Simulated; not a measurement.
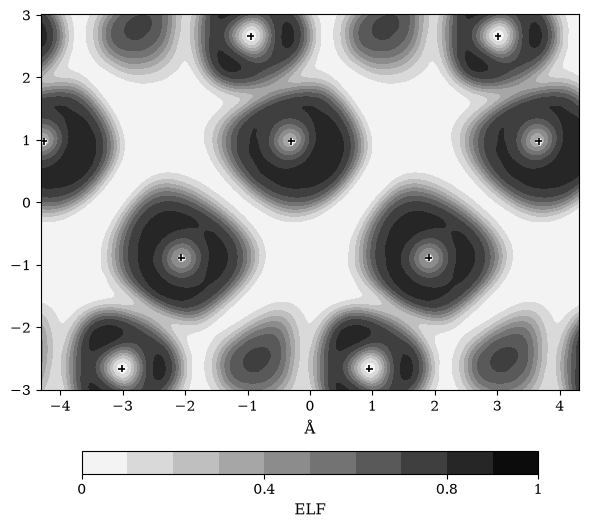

The electron localisation function on a plane through atoms (crosses mark nuclei in the plane).

These are results of DFT r2SCAN, scalar-relativistic, plane waves, PAW, not measurements.

Candidates:
A. AlCu$_{3}$, a = 4.19 Å, b = 5.13 Å, c = 4.49 Å, α = 90.00°, β = 90.00°, γ = 90.00°. Space group Pmmn; a cell that goes back to a database of computed crystals (as listed there, or changed since), not necessarily the ambient phase; computed without spin polarisation.
B. Nb$_{2}$O$_{5}$, a = 3.96 Å, b = 4.02 Å, c = 5.61 Å, α = 110.32°, β = 103.35°, γ = 98.66°. Space group P1; a structure from a database of computed crystals, not necessarily the ambient phase; changed on purpose from its base cell (all atoms moved at random (sigma 0.03 A a component), cell strained at random (sigma 0.01)); not relaxed (largest force 1.7 eV/Å); computed pressure about 7 GPa in this cell.

**Which candidate gave the map?**

Candidate B: Nb$_{2}$O$_{5}$ on the (011̄) plane of the conventional cell, which holds Nb and O. Nb–O (1.81 Å): the ELF peaks at about 0.80 in the valence shell of O, 0.5 Å from its nucleus, and drops to about 0.35 between the two atoms. Nb–O (2.02 Å): the ELF peaks at about 0.80 in the valence shell of O, 0.6 Å from its nucleus, and drops to about 0.25 between the two atoms; no localised pair shows between them.

Wall time of the runs: r2SCAN single point (7 atoms), 72 s; r2SCAN cell relaxation (8 atoms), 5.7 min. They ran on 2 threads of Arm Neoverse V2. Launch command: `dft run input.yaml --threads 2 --pin off --max-ram 5120MiB --backend cpu --events-out ev --progress --plain --runs-dir out`. Each time covers all that its run computed. The hosts were shared, and the program was a development build.
